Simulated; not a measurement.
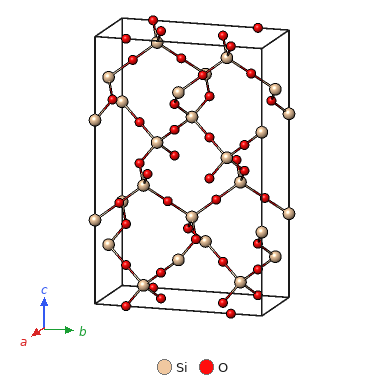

System: SiO₂, space group Fddd (No. 70). The picture shows the conventional cell.

Input file:
```
crystal:
  lattice:
    - [0.0, 4.6986710264, 7.3419730999]
    - [2.3471506475, 0.0, 7.3419730999]
    - [2.3471506475, 4.6986710264, 0.0]
  atoms:
    - { symbol: Si, position: [0.5630813198, 0.5630813198, 0.9369186802] }
    - { symbol: Si, position: [0.3130813198, 0.3130813198, 0.6869186802] }
    - { symbol: Si, position: [0.6869186802, 0.6869186802, 0.3130813198] }
    - { symbol: Si, position: [0.9369186802, 0.9369186802, 0.5630813198] }
    - { symbol: O, position: [0.625, 0.125, 0.625] }
    - { symbol: O, position: [0.625, 0.625, 0.125] }
    - { symbol: O, position: [0.625, 0.625, 0.625] }
    - { symbol: O, position: [0.125, 0.625, 0.625] }
    - { symbol: O, position: [0.1856413953, 0.8143586047, 0.1856413953] }
    - { symbol: O, position: [0.8143586047, 0.1856413953, 0.8143586047] }
    - { symbol: O, position: [0.4356413953, 0.0643586047, 0.4356413953] }
    - { symbol: O, position: [0.0643586047, 0.4356413953, 0.0643586047] }
basis:
  ecutwfc: 420
kpoints:
  mp_grid: { grid: [6, 6, 6] }
hamiltonian:
  xc: lda
scf:
  occupations: { method: fixed }
output:
  eigenvalues: true
phonons:
  method: dfpt
  dielectric: true
  rigid_motions: translations
```

Run as:
```bash
dft run input.yaml --threads 4 --pin off --max-ram 12288MiB --backend cpu --events-out ev --progress --plain --runs-dir out
```

Method: optical phonons of an insulator on the approach to the zone centre along x, y and z with the field of polar modes, imaginary frequencies are negative; plane waves with PAW datasets. Level: LDA, no spin polarisation.

```tsv
setting	value
wave cutoff	420 eV
k mesh	6×6×6
occupations	fixed
pressure	0 GPa
```

Predict the polar optical modes, transverse and longitudinal, for each direction of approach to the zone centre.

Imaginary modes appear, the softest at 48.3i cm⁻¹, so the structure is dynamically unstable. Along x the polar lines lie at 301.3, 357.5, 418.2, 451.5, 485.2, 791.1, 1059.2, 1124.5, 1144.0, 1176.1, 1237.4 cm⁻¹; along y the polar lines lie at 328.4, 357.5, 410.7, 418.2, 489.2, 820.6, 1053.8, 1059.2, 1143.7, 1176.1, 1285.4 cm⁻¹; along z the polar lines lie at 301.3, 328.4, 410.7, 451.5, 495.1, 791.1, 1053.8, 1121.8, 1143.7, 1144.0, 1275.1 cm⁻¹ (lines above 2 % of the strongest).

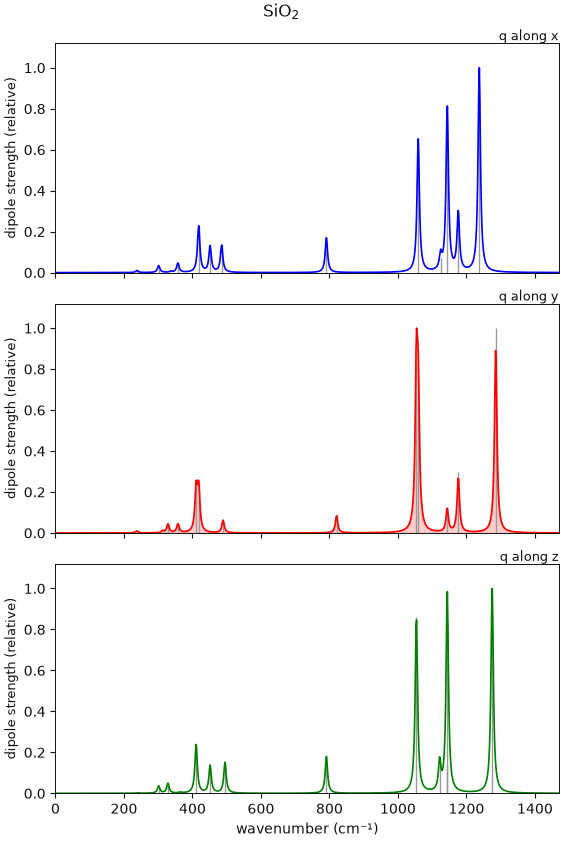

Lines are broadened by Lorentzians of 8.4 cm⁻¹ full width; each panel is scaled to its strongest line. Modes with imaginary frequency are left out of the spectrum.

Run time: the LDA phonon run behind this took 4.3 min of wall time on 4 threads of Intel Xeon 6975P-C (Granite Rapids), with a peak memory of 3.3 GiB. The host was shared, so the time is rough. The program was a development build.
